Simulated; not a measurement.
# Calculations on YHg

### Vibrations

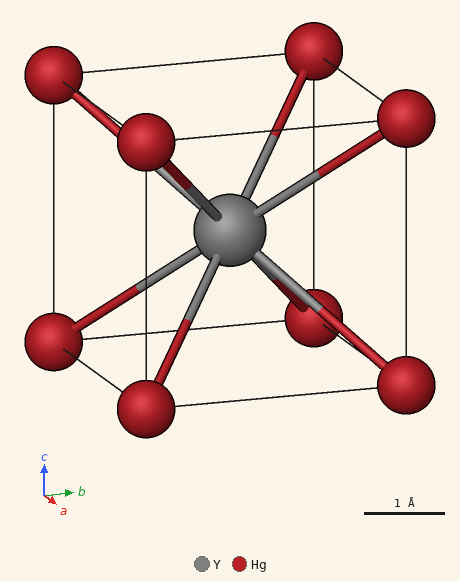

Lattice vibrations of crystalline YHg relaxed at 15 GPa, at the zone centre. Style: ball-and-stick. Shown: the cell of the calculation, slightly off an axis.

The calculation used an electronic-structure code, DFT PBEsol, scalar-relativistic, plane waves, PAW. Set-up: plane-wave cutoff 420 eV; k-point mesh 12 × 12 × 12; occupations fermi dirac; smearing width 0.15 eV; target pressure 15 GPa; no spin polarisation.

The frequencies depend somewhat on the k-mesh and the smearing.

### Which optical modes does it have, at what frequencies, and is it stable there?

The calculation's cell holds 2 atoms, so there are 3 optical modes, in 1 level. The optical modes span T₁u. No level is unstable.

| level | symmetry | frequency (cm⁻¹) | activity |
| --- | --- | --- | --- |
| 1 | T₁u | 144 | infrared-active |

The crystal is a metal, so free carriers screen the infrared response.

The modes drawn as arrows (one member of each degenerate set):

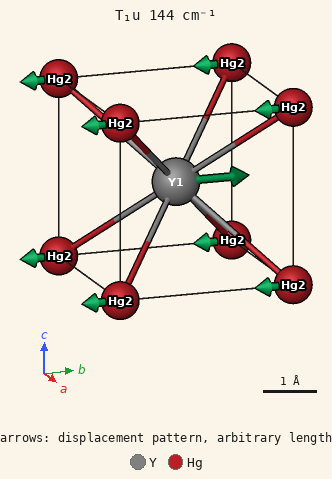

### One mode

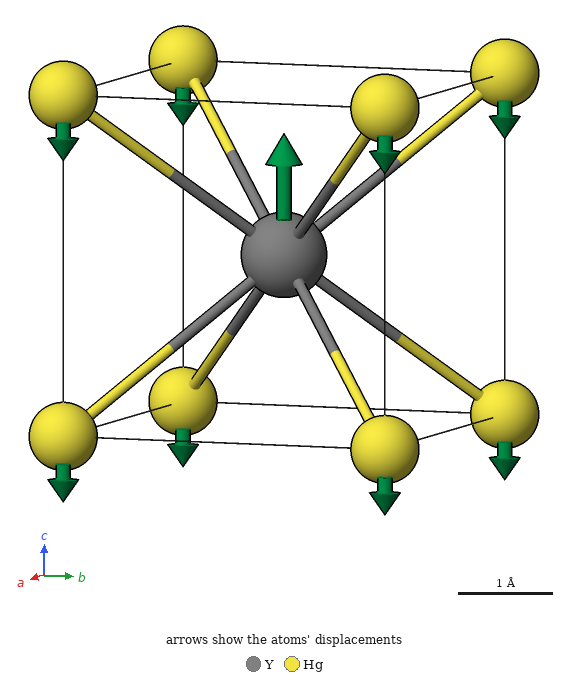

One vibrational mode of solid YHg at the zone centre. Displacements are drawn as green arrows; their common scale and sign are arbitrary. Style: ball-and-stick. Shown: the cell of the calculation, slightly off an axis.

These are results of an electronic-structure code, DFT PBEsol, scalar-relativistic, plane waves, PAW, not measurements. Set-up: plane-wave cutoff 420 eV; k-point mesh 12 × 12 × 12; occupations fermi dirac; smearing width 0.15 eV; no spin polarisation.

The frequencies depend somewhat on the k-mesh and the smearing.

### Describe the mode and give its frequency.

This is the T₁u mode (triply degenerate; one member of the set is drawn) at 3.06 THz, the only optical level, infrared-active by symmetry. The Y sublattice moves against the Hg sublattice, along c; the kinetic energy is shared as Y 69 %, Hg 31 %. The crystal is a metal, so free carriers screen the infrared response.

### Softest mode

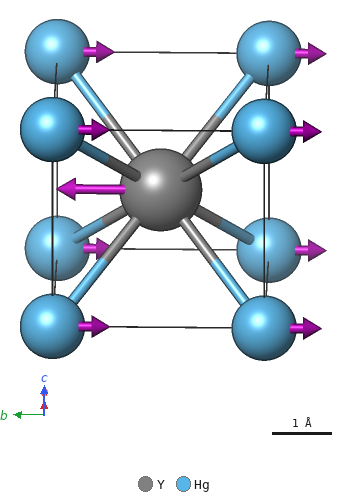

The lowest optical mode of solid YHg at 0.98 times its rest volume, space group Pm-3m (No. 221), at the zone centre. Displacements are drawn as purple arrows; their common scale and sign are arbitrary. Style: ball-and-stick. Shown: the cell of the calculation, from a free direction.

Method: DFT PBEsol, scalar-relativistic, plane waves, PAW.

Input
```yaml
crystal:
  lattice:
    - [3.6403355925, 0.0, 0.0]
    - [0.0, 3.6403355925, 0.0]
    - [0.0, 0.0, 3.6403355925]
  atoms:
    - { symbol: "Y", position: [0.5, 0.5, 0.5] }
    - { symbol: Hg, position: [0.0, 0.0, 0.0] }
basis:
  ecutwfc: 420
kpoints:
  mp_grid: { grid: [12, 12, 12] }
hamiltonian:
  xc: pbesol
scf:
  occupations: { method: fermi_dirac, width: 0.15 }
output:
  eigenvalues: true
phonons:
  method: dfpt
  eigenvectors: true
```

Launched with:
```bash
dft run input.yaml --threads 1 --pin off --max-ram 3072MiB --backend cpu --events-out ev --progress --plain --runs-dir out
```

The frequencies depend somewhat on the k-mesh and the smearing.

Is this crystal at a minimum with respect to the drawn distortion?

Answer. Yes: this softest mode has a real frequency, and so have all others here. That speaks for this wave vector alone: the rest of the zone wasn't checked in this run. This is the T₁u mode (triply degenerate; one member of the set is drawn) at 3.22 THz, the only optical level, infrared-active by symmetry. The Y sublattice moves against the Hg sublattice, along b; the kinetic energy is shared as Y 69 %, Hg 31 %. The crystal is a metal, so free carriers screen the infrared response.

### Softest mode

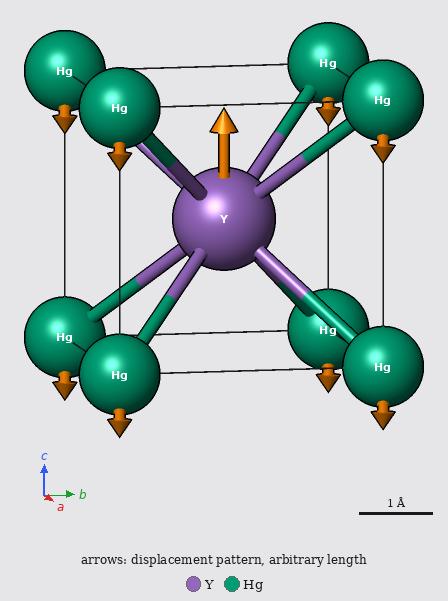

The lowest optical mode of crystalline YHg at 1.02 times its rest volume, space group Pm-3m (No. 221), at the zone centre. The orange arrows are the displacements of the atoms (eigenvector over the root of the mass), of arbitrary overall length and sign. The picture is a ball-and-stick view of the cell of the calculation, seen slightly off an axis.

All numbers below come from an electronic-structure code, DFT PBEsol, scalar-relativistic, plane waves, PAW. Set-up: plane-wave cutoff 420 eV; k-point mesh 12 × 12 × 12; occupations fermi dirac; smearing width 0.15 eV; no spin polarisation.

The frequencies depend somewhat on the k-mesh and the smearing.

### Is this crystal at a minimum with respect to the drawn distortion?

Yes: this softest mode has a real frequency, and so have all others here. That speaks for this wave vector alone: the rest of the zone wasn't checked in this run. This is the T₁u mode (triply degenerate; one member of the set is drawn) at 96 cm⁻¹, the only optical level, infrared-active by symmetry. The Y sublattice moves against the Hg sublattice, along c; the kinetic energy is shared as Y 69 %, Hg 31 %. The crystal is a metal, so free carriers screen the infrared response.

Run times: 4 timed runs behind this (PBEsol phonon) took 43 to 66 s of wall time each, on one thread of Arm Neoverse V1. The hosts were shared, and the program was a development build.
